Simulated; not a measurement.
## Geometry relaxation, with input and output: Cd₉O₈ (part 2 of 3)

Continued. System: Cd₉O₈ (slab, 17 atoms in the cell). Method: DFT LDA, scalar-relativistic, plane waves, PAW, no spin polarisation; cutoff 420 eV, 2×2×1 k-mesh, Fermi–Dirac smearing of 0.05 eV. The structure derives from an entry of the Crystallography Open Database. The input holds or restrains some coordinates. It belongs to a series of runs on one base structure; here: start relaxed.

Geometry of the input (Å; fractional positions):
```
6.6892  0.0000  0.0000
3.3446  5.7930  0.0000
0.0000  0.0000  15.0963
Cd 0.0000  0.0000  0.0662
O  0.3333  0.8333  0.1567
Cd -0.0000  0.5000  0.0662
O  0.3333  0.3333  0.1567
Cd 0.5000  0.0000  0.0662
O  0.8333  0.8333  0.1567
Cd 0.5000  0.5000  0.0662
O  0.8333  0.3333  0.1567
Cd 0.6667  0.6667  0.2471
O  -0.0000  0.5000  0.3376
Cd 0.6667  0.1667  0.2471
O  0.0000  0.0000  0.3376
Cd 0.1667  0.6667  0.2471
O  0.5000  0.5000  0.3376
Cd 0.1667  0.1667  0.2471
O  0.5000  1.0000  0.3376
Cd 0.4900  0.0096  0.4800
```

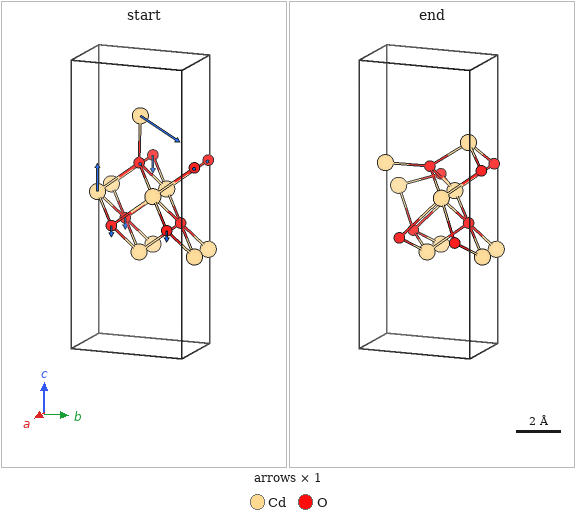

Figure 1. Before (left) and after (right) the restrained relaxation, at one scale (ball-and-stick view of the cell of the calculation, with the vacuum cut short (origin shifted), seen slightly off an axis). The blue arrows give the displacements, at true length. The atom that moves furthest is Cd17 (2.22 Å). By element the largest moves are Cd 2.22 Å, O 0.87 Å. The cell doesn't change. Among the contacts that change: O14–Cd17 3.951 → 2.111 Å, O10–Cd17 3.921 → 2.111 Å, O6–Cd9 2.365 → 3.790 Å, O2–Cd9 2.365 → 3.786 Å. New near contacts form: O10–Cd17 (3.92 → 2.11 Å), O14–Cd17 (3.95 → 2.11 Å). Near contacts open: O2–Cd9 (2.37 → 3.79 Å), O6–Cd9 (2.36 → 3.79 Å), O8–Cd9 (2.37 → 3.78 Å). Among the angles that change: Cd11–O16–Cd17 125.3° → 89.1°, Cd15–O16–Cd17 123.7° → 89.0°, O10–Cd9–O14 90.0° → 119.8°. After 23 geometry steps the energy has fallen by 6.460 eV per cell of the calculation. Largest force component left free by the constraints: 2.5 eV/Å at the start, 0.0085 eV/Å at the end. (Atoms are counted from 1 in the order of the input.)

```
Free energy (F): -77492.293491 eV
Harris-Foulkes:  -77492.293491 eV  (|F-HF|=2.92e-8)
[...]
Internal energy: -77492.282426 eV  (E = F + TS)
E sigma→0 (E₀):  -77492.287958 eV
Entropy (-TS):   -0.011065 eV (-0.651 meV/atom)
Fermi energy:    2.698261 eV
--- Per-component energies (eV) ---
  E_band       = -5686.767567
  E_kinetic    = 5937.100048
  E_local      = -137000.004698  (includes V_loc(G=0)·N_el)
  E_nonlocal   = 781.255358
  E_hartree    = 66250.732974
  E_xc         = -2151.330157
  E_vxc        = -2727.503884  (∫ρ·V_xc dr)
  E_paw        = -36710.772382  (= ΣΔE_a)
  E_vpaw       = -5179.126479  (= ΣTr[D̂ρ^β])
  E_aug_tail   = 0.019462  (compensation charges beyond the density's cutoff)
  E_ewald      = 25393.042478
  E_core_change = 7.674491  (= ΣΔE_core)
  E_smearing   = -0.011065  (= −TS)
  E_closure    = 0.000000  (closes the sum)
  Σ components = -77492.293491   (vs F -77492.293491, Δ=0.00e0)
--- Forces (eV/Å), atoms counted from 1 ---
  atom   1  Cd     0.00565016    -0.00525980     0.11378728
  atom   2  O      0.00022449     0.00272744    -0.00854574
  atom   3  Cd     1.04197654    -0.60076978    -0.03092841
  atom   4  O      0.00130851     0.00221580    -0.00530539
  atom   5  Cd    -0.00646166     1.19620276    -0.03315862
  atom   6  O     -0.00139064    -0.00035845    -0.00497541
  atom   7  Cd    -1.04533546    -0.59402471    -0.02716627
  atom   8  O      0.00167206    -0.00184047    -0.00342758
  atom   9  Cd    -0.00086620     0.00507423    -0.00076405
  atom  10  O      0.00023105     0.00242390    -0.00646895
  atom  11  Cd     0.00002754     0.00132894     0.00763982
  atom  12  O      0.00227865    -0.00232242     0.00100688
  atom  13  Cd    -0.00200990    -0.00117534     0.00283272
  atom  14  O      0.00205108    -0.00164584    -0.00846392
  atom  15  Cd     0.00175136     0.00055571     0.00643755
  atom  16  O     -0.00241869    -0.00252680    -0.00806733
  atom  17  Cd     0.00132363    -0.00060273     0.00588972
  max |Σ_I F_I| component: 3.22e-4 eV/Å
--- Relaxed structure (24 steps of the walk, 24 accepted, 0 SCFs on fresh bases) ---
  F+E_penalty+E_count = -77492.29349071 eV   max|allowed force component| = 8.546e-3 eV/Å
  atoms:
    - { symbol: Cd, position: [0.0, 0.0, 0.0662414] }
    - { symbol: O, position: [0.333212318348198, 0.8333731468036345, 0.11951666740003611] }
    - { symbol: Cd, position: [2.7755575615628914e-17, 0.49999999999999994, 0.0662414] }
    - { symbol: O, position: [0.333298323670286, 0.33313247775639737, 0.15651563702864735] }
    - { symbol: Cd, position: [0.5, 0.0, 0.0662414] }
    - { symbol: O, position: [0.8334082922112096, 0.8333979503528939, 0.11936702640390195] }
    - { symbol: Cd, position: [0.4999999999999999, 0.49999999999999994, 0.0662414] }
    - { symbol: O, position: [0.833364864978919, 0.33322882166646134, 0.11934765751901633] }
    - { symbol: Cd, position: [0.6668205935877891, 0.6656419811250017, 0.3351882217607309] }
    - { symbol: O, position: [0.02409295846694598, 0.48717075965358614, 0.32730022562337463] }
    - { symbol: Cd, position: [0.6607210649458738, 0.16913154634497088, 0.2422384173929469] }
    - { symbol: O, position: [-0.00030307743090863246, -0.000178616244433561, 0.2802711969447018] }
    - { symbol: Cd, position: [0.16938583445327238, 0.6606307006667882, 0.24242683409145843] }
    - { symbol: O, position: [0.4876731834410725, 0.48745528802423055, 0.3275091374605454] }
    - { symbol: Cd, position: [0.1697248058959966, 0.16878839115426572, 0.24214591421088355] }
    - { symbol: O, position: [0.48821111771893, 1.0230780804788855, 0.3272932234186902] }
    - { symbol: Cd, position: [0.33330941723265217, 0.3322495369912903, 0.4012481598675824] }
```

**Trajectory as extended XYZ (Å, eV, eV/Å), 24 frames, from step=1 to step=24**
```
17
Lattice="6.6892 0.0000 0.0000 3.3446 5.7930 0.0000 0.0000 0.0000 15.0963" Properties=species:S:1:pos:R:3:forces:R:3 step=1 energy=-77485.83310
Cd    0.0000    0.0000    1.0000    0.0000   0.0600   0.9034
O     5.0169    4.8275    2.3654    0.1111   0.0598  -0.9141
Cd    1.6723    2.8965    1.0000   -0.0521  -0.0300   0.9026
O     3.3446    1.9310    2.3654    0.0019  -0.1241  -0.9178
Cd    3.3446    0.0000    1.0000    0.0000  -0.0001   0.8669
O     8.3615    4.8275    2.3654   -0.1120   0.0625  -0.9094
Cd    5.0169    2.8965    1.0000    0.0521  -0.0300   0.9017
O     6.6892    1.9310    2.3654   -0.0020   0.0034  -1.1696
Cd    6.6892    3.8620    3.7309   -0.0007  -0.2622   2.2692
O     1.6723    2.8965    5.0963    0.0272  -0.0052  -2.0940
Cd    5.0169    0.9655    3.7309    0.2255   0.1314   2.2652
O     0.0000    0.0000    5.0963    0.0095  -0.0186  -2.0945
Cd    3.3446    3.8620    3.7309    0.0007  -0.0009   2.4900
O     5.0169    2.8965    5.0963   -0.0246   0.0043  -2.0960
Cd    1.6723    0.9655    3.7309   -0.2248   0.1301   2.2598
O     6.6892    5.7930    5.0963   -0.0182   0.0295  -0.3936
Cd    3.3101    0.0556    7.2463    0.0064  -0.0102  -2.2701
17
Lattice="6.6892 0.0000 0.0000 3.3446 5.7930 0.0000 0.0000 0.0000 15.0963" Properties=species:S:1:pos:R:3:forces:R:3 step=2 energy=-77487.81070
Cd    0.0000    0.0000    1.0000   -0.0012  -0.0263   1.1986
O     5.0239    4.8310    2.3391    0.0908   0.0520  -0.8525
Cd    1.6723    2.8965    1.0000    0.0211   0.0148   1.1989
O     3.3448    1.9234    2.3388    0.0001  -0.1032  -0.8576
Cd    3.3446    0.0000    1.0000    0.0014  -0.0021   1.1685
O     8.3546    4.8313    2.3395   -0.0919   0.0527  -0.8460
Cd    5.0169    2.8965    1.0000   -0.0211   0.0133   1.1992
O     6.6891    1.9313    2.3163   -0.0009   0.0017  -1.2117
Cd    6.6893    3.8479    3.8230    0.0016  -0.2097   1.1464
O     1.6748    2.8957    4.9512    0.0506   0.0146  -1.3766
Cd    5.0289    0.9724    3.8222    0.1842   0.1024   1.1364
O     0.0010   -0.0015    4.9510    0.0066  -0.0505  -1.3779
Cd    3.3447    3.8619    3.8296   -0.0001   0.0004   1.4333
O     5.0147    2.8967    4.9512   -0.0478   0.0207  -1.3779
Cd    1.6606    0.9722    3.8214   -0.1844   0.1044   1.1241
O     6.6889    5.7936    4.9988   -0.0038   0.0064  -0.3983
Cd    3.3087    0.0578    7.0501   -0.0052   0.0086  -1.3044
17
Lattice="6.6892 0.0000 0.0000 3.3446 5.7930 0.0000 0.0000 0.0000 15.0963" Properties=species:S:1:pos:R:3:forces:R:3 step=3 energy=-77489.14075
Cd    0.0000    0.0000    1.0000   -0.0036  -0.2945   1.1055
O     5.0350    4.8372    2.2174    0.0699   0.0457  -0.6902
Cd    1.6723    2.8965    1.0000    0.2507   0.1521   1.1074
O     3.3450    1.9108    2.2161   -0.0026  -0.0829  -0.6939
Cd    3.3446    0.0000    1.0000    0.0042  -0.0061   1.0314
O     8.3434    4.8376    2.2190   -0.0716   0.0436  -0.6851
Cd    5.0169    2.8965    1.0000   -0.2510   0.1481   1.1099
O     6.6889    1.9316    2.1292    0.0018  -0.0027  -0.8945
Cd    6.6898    3.8260    3.8523    0.0056   0.1138   0.1705
O     1.6804    2.8960    4.7578   -0.0402  -0.0201  -0.4184
Cd    5.0482    0.9824    3.8494   -0.0961  -0.0672   0.1506
O     0.0024   -0.0066    4.7572   -0.0014   0.0416  -0.4190
Cd    3.3448    3.8617    3.8915   -0.0024   0.0032   0.2674
O     5.0099    2.8981    4.7579    0.0427  -0.0231  -0.4190
Cd    1.6419    0.9825    3.8460    0.1014  -0.0638   0.1277
O     6.6890    5.7935    4.8766    0.0155  -0.0249  -0.8771
Cd    3.3054    0.0632    6.8566   -0.0229   0.0373   0.0271
17
Lattice="6.6892 0.0000 0.0000 3.3446 5.7930 0.0000 0.0000 0.0000 15.0963" Properties=species:S:1:pos:R:3:forces:R:3 step=4 energy=-77489.73205
Cd    0.0000    0.0000    1.0000   -0.0086  -0.5635   0.5784
O     5.0467    4.8445    2.0538   -0.0685  -0.0352  -0.3057
Cd    1.6723    2.8965    1.0000    0.4759   0.2922   0.5845
O     3.3447    1.8970    2.0517   -0.0020   0.0789  -0.3053
Cd    3.3446    0.0000    1.0000    0.0102  -0.0150   0.2218
O     8.3315    4.8447    2.0566    0.0654  -0.0357  -0.3052
Cd    5.0169    2.8965    1.0000   -0.4747   0.2817   0.5931
O     6.6893    1.9310    1.9343   -0.0004   0.0003  -0.3569
Cd    6.6910    3.8375    3.7837    0.0020   0.0008   0.0306
O     1.6705    2.8874    4.6034   -0.0323  -0.0269  -0.1833
Cd    5.0383    0.9740    3.7767   -0.0028  -0.0067   0.0116
O     0.0037    0.0051    4.6020    0.0039   0.0409  -0.1814
Cd    3.3452    3.8610    3.8582    0.0023  -0.0031   0.1515
O     5.0215    2.8901    4.6039    0.0347  -0.0236  -0.1883
Cd    1.6534    0.9746    3.7686    0.0091  -0.0080  -0.0101
O     6.6895    5.7926    4.7075    0.0078  -0.0131  -0.3726
Cd    3.2979    0.0756    6.7198   -0.0220   0.0362   0.0388
17
Lattice="6.6892 0.0000 0.0000 3.3446 5.7930 0.0000 0.0000 0.0000 15.0963" Properties=species:S:1:pos:R:3:forces:R:3 step=5 energy=-77489.88533
Cd    0.0000    0.0000    1.0000   -0.0022  -0.5646   0.1271
O     5.0281    4.8305    1.9385    0.0961   0.1208  -0.1010
Cd    1.6723    2.8965    1.0000    0.4623   0.2746   0.1861
O     3.3461    1.9186    1.9349   -0.0276  -0.1106  -0.1252
Cd    3.3446    0.0000    1.0000    0.0641  -0.0931  -0.2836
O     8.3531    4.8307    1.9390   -0.1453   0.1208  -0.0532
Cd    5.0169    2.8965    1.0000   -0.4488   0.2645   0.2373
O     6.6877    1.9331    1.8580    0.0113  -0.0093  -0.1342
Cd    6.7329    3.7732    3.7071    0.0073  -0.0638   0.0582
O     1.6656    2.7568    4.4970    0.2951   0.1597  -0.0192
Cd    5.0716    0.8925    3.6525    0.0178   0.0076   0.0496
O     0.0586    0.0087    4.4917   -0.0006  -0.3470  -0.0160
Cd    3.3808    3.7965    4.0157    0.0041  -0.0047   0.1946
O     5.1068    2.7761    4.5059   -0.2971   0.1645  -0.0400
Cd    1.7044    0.8930    3.5933    0.0164   0.0028   0.0663
O     6.7233    5.7310    4.5502    0.0111  -0.0218  -0.1555
Cd    3.2733    0.1057    6.5771   -0.0639   0.0997   0.0087
17
Lattice="6.6892 0.0000 0.0000 3.3446 5.7930 0.0000 0.0000 0.0000 15.0963" Properties=species:S:1:pos:R:3:forces:R:3 step=6 energy=-77489.95292
Cd    0.0000    0.0000    1.0000   -0.0466  -0.6942  -0.0139
O     5.0357    4.8406    1.8778   -0.0645  -0.0040   0.0102
Cd    1.6723    2.8965    1.0000    0.5302   0.4054   0.0854
O     3.3434    1.9101    1.8690   -0.0139   0.0799   0.0018
Cd    3.3446    0.0000    1.0000    0.0940  -0.1264  -0.5342
O     8.3411    4.8404    1.8864    0.0362   0.0019   0.0768
Cd    5.0169    2.8965    1.0000   -0.5267   0.3481   0.1956
O     6.6885    1.9326    1.7948   -0.0001   0.0142   0.1300
Cd    6.7521    3.7217    3.7415    0.0070   0.0567   0.0817
O     1.6979    2.7173    4.5081    0.0773  -0.0173   0.0677
Cd    5.1012    0.8683    3.6553   -0.0112  -0.0739  -0.0008
O     0.0818   -0.0267    4.4894    0.0228  -0.0795   0.0132
Cd    3.3945    3.7684    4.0996   -0.0056   0.0771   0.0621
O     5.1074    2.7446    4.5125   -0.0544   0.0148  -0.0071
Cd    1.7098    0.8713    3.5746    0.0046  -0.0558  -0.0885
O     6.7332    5.7101    4.4880    0.0501  -0.1038   0.0599
Cd    3.1713    0.2581    6.5122   -0.0993   0.1568  -0.1391
17
Lattice="6.6892 0.0000 0.0000 3.3446 5.7930 0.0000 0.0000 0.0000 15.0963" Properties=species:S:1:pos:R:3:forces:R:3 step=7 energy=-77490.02920
Cd    0.0000    0.0000    1.0000   -0.1106  -0.6136  -0.0876
O     5.0306    4.8398    1.8606   -0.0360   0.0108   0.0092
Cd    1.6723    2.8965    1.0000    0.4234   0.4385   0.0444
O     3.3421    1.9170    1.8503   -0.0185   0.0259   0.0224
Cd    3.3446    0.0000    1.0000    0.1484  -0.1584  -0.5461
O     8.3426    4.8406    1.8833    0.0214   0.0073   0.0981
Cd    5.0169    2.8965    1.0000   -0.4280   0.3090   0.2204
O     6.6885    1.9341    1.8038    0.0062   0.0134   0.1575
Cd    6.7710    3.6905    3.7758   -0.0151  -0.0179   0.1280
O     1.7229    2.6761    4.5315    0.0370  -0.1698   0.1464
Cd    5.1153    0.8403    3.6498    0.0300  -0.0212   0.0207
O     0.1031   -0.0406    4.4949    0.0645   0.0395   0.0291
Cd    3.4004    3.7571    4.1414    0.0023   0.0940   0.0169
O     5.1065    2.7179    4.5160    0.0354  -0.0785  -0.0172
Cd    1.7224    0.8479    3.5415   -0.0418  -0.0283  -0.1123
O     6.7419    5.6890    4.4681    0.0295  -0.0836   0.2015
Cd    3.0686    0.4157    6.4566   -0.1480   0.2327  -0.3311
17
Lattice="6.6892 0.0000 0.0000 3.3446 5.7930 0.0000 0.0000 0.0000 15.0963" Properties=species:S:1:pos:R:3:forces:R:3 step=8 energy=-77490.16459
Cd    0.0000    0.0000    1.0000   -0.1841  -0.5237  -0.1435
O     5.0272    4.8392    1.8497   -0.0299   0.0152  -0.0057
Cd    1.6723    2.8965    1.0000    0.3181   0.4640   0.0084
O     3.3410    1.9208    1.8412   -0.0281   0.0050   0.0493
Cd    3.3446    0.0000    1.0000    0.2235  -0.1983  -0.5497
O     8.3438    4.8404    1.8884    0.0182   0.0078   0.1157
Cd    5.0169    2.8965    1.0000   -0.3296   0.2504   0.2657
O     6.6888    1.9356    1.8214    0.0172   0.0145   0.1721
Cd    6.7917    3.6555    3.8198   -0.0344  -0.0325   0.1646
O     1.7481    2.6281    4.5730    0.1076  -0.2744   0.3004
Cd    5.1288    0.8167    3.6480    0.0342  -0.0198   0.0234
O     0.1253   -0.0453    4.5073    0.0975   0.0352   0.0470
Cd    3.4047    3.7494    4.1737    0.0171   0.1370   0.0023
O     5.1069    2.6908    4.5264    0.0337  -0.0984  -0.0048
Cd    1.7330    0.8289    3.5095   -0.0442  -0.0557  -0.1701
O     6.7490    5.6685    4.4598    0.0084  -0.0739   0.2838
Cd    2.9691    0.5695    6.3848   -0.2254   0.3480  -0.5579
17
Lattice="6.6892 0.0000 0.0000 3.3446 5.7930 0.0000 0.0000 0.0000 15.0963" Properties=species:S:1:pos:R:3:forces:R:3 step=9 energy=-77490.38997
Cd    0.0000    0.0000    1.0000   -0.2742  -0.4201  -0.1986
O     5.0237    4.8383    1.8411   -0.0239   0.0138  -0.0241
Cd    1.6723    2.8965    1.0000    0.2157   0.4854  -0.0402
O     3.3394    1.9237    1.8394   -0.0425  -0.0132   0.0938
Cd    3.3446    0.0000    1.0000    0.3171  -0.2307  -0.5518
O     8.3454    4.8397    1.8984    0.0143   0.0058   0.1410
Cd    5.0169    2.8965    1.0000   -0.2324   0.1654   0.3117
O     6.6896    1.9375    1.8431    0.0335   0.0150   0.1985
Cd    6.8136    3.6214    3.8695   -0.0580  -0.0607   0.1972
O     1.7772    2.5772    4.6298    0.1997  -0.4116   0.5180
Cd    5.1392    0.7964    3.6489    0.0445  -0.0103   0.0238
O     0.1469   -0.0465    4.5227    0.1351   0.0448   0.0606
Cd    3.4070    3.7467    4.1945    0.0459   0.1672  -0.0204
O     5.1048    2.6682    4.5396    0.0336  -0.1156   0.0106
Cd    1.7423    0.8126    3.4782   -0.0586  -0.0863  -0.2427
O     6.7546    5.6481    4.4598   -0.0102  -0.0680   0.3326
Cd    2.8743    0.7162    6.2953   -0.3393   0.5182  -0.8108
17
Lattice="6.6892 0.0000 0.0000 3.3446 5.7930 0.0000 0.0000 0.0000 15.0963" Properties=species:S:1:pos:R:3:forces:R:3 step=10 energy=-77490.71693
Cd    0.0000    0.0000    1.0000   -0.3888  -0.3055  -0.2633
O     5.0203    4.8370    1.8322   -0.0160   0.0044  -0.0330
Cd    1.6723    2.8965    1.0000    0.1199   0.5087  -0.1093
O     3.3372    1.9260    1.8434   -0.0634  -0.0312   0.1673
Cd    3.3446    0.0000    1.0000    0.4348  -0.2507  -0.5645
O     8.3473    4.8386    1.9116    0.0131  -0.0013   0.1808
Cd    5.0169    2.8965    1.0000   -0.1401   0.0474   0.3391
O     6.6913    1.9397    1.8675    0.0564   0.0142   0.2522
Cd    6.8342    3.5891    3.9207   -0.0865  -0.0681   0.2149
O     1.8086    2.5245    4.6972    0.2674  -0.4730   0.7043
Cd    5.1477    0.7792    3.6513    0.0357  -0.0123   0.0207
O     0.1686   -0.0445    4.5386    0.1719   0.0528   0.0714
Cd    3.4088    3.7473    4.2075    0.1042   0.1870  -0.0560
O     5.1021    2.6485    4.5543    0.0087  -0.1146   0.0383
Cd    1.7490    0.7988    3.4447   -0.0756  -0.1275  -0.3211
O     6.7583    5.6286    4.4663   -0.0184  -0.0651   0.3464
Cd    2.7847    0.8551    6.1919   -0.4231   0.6344  -0.9868
17
Lattice="6.6892 0.0000 0.0000 3.3446 5.7930 0.0000 0.0000 0.0000 15.0963" Properties=species:S:1:pos:R:3:forces:R:3 step=11 energy=-77491.06486
Cd    0.0000    0.0000    1.0000   -0.5515  -0.1791  -0.3356
O     5.0174    4.8359    1.8292   -0.0139  -0.0350  -0.0294
Cd    1.6723    2.8965    1.0000    0.0438   0.5434  -0.1905
O     3.3321    1.9252    1.8664   -0.0822  -0.0249   0.2714
Cd    3.3446    0.0000    1.0000    0.6027  -0.2554  -0.5980
O     8.3489    4.8380    1.9396    0.0185  -0.0306   0.2344
Cd    5.0169    2.8965    1.0000   -0.0647  -0.1341   0.3470
O     6.6958    1.9420    1.9059    0.0766   0.0271   0.3281
Cd    6.8479    3.5612    3.9648   -0.0043  -0.1132   0.2133
O     1.8458    2.4662    4.7918    0.0121   0.1851   0.2856
Cd    5.1525    0.7706    3.6539    0.0069  -0.0622  -0.0036
O     0.1904   -0.0347    4.5559    0.1880   0.0584   0.0784
Cd    3.4110    3.7597    4.2006    0.1037   0.0906  -0.0764
O     5.0962    2.6359    4.5675   -0.0838  -0.0687   0.0894
Cd    1.7498    0.7866    3.4045   -0.0734  -0.1146  -0.3715
O     6.7619    5.6076    4.4839    0.0205  -0.1135   0.2489
Cd    2.7035    0.9783    6.0645   -0.1987   0.2265  -0.4909
```

The LDA relaxation behind this (17 atoms in its input) needed 2.3 min of wall time on 2 threads of Arm Neoverse V2, with a peak memory of 1 GiB. The command was `dft run input.yaml --threads 2 --pin off --max-ram 5120MiB --backend cpu --events-out ev --progress --plain --runs-dir out`. The host was shared, so the time is rough. The program was a development build.
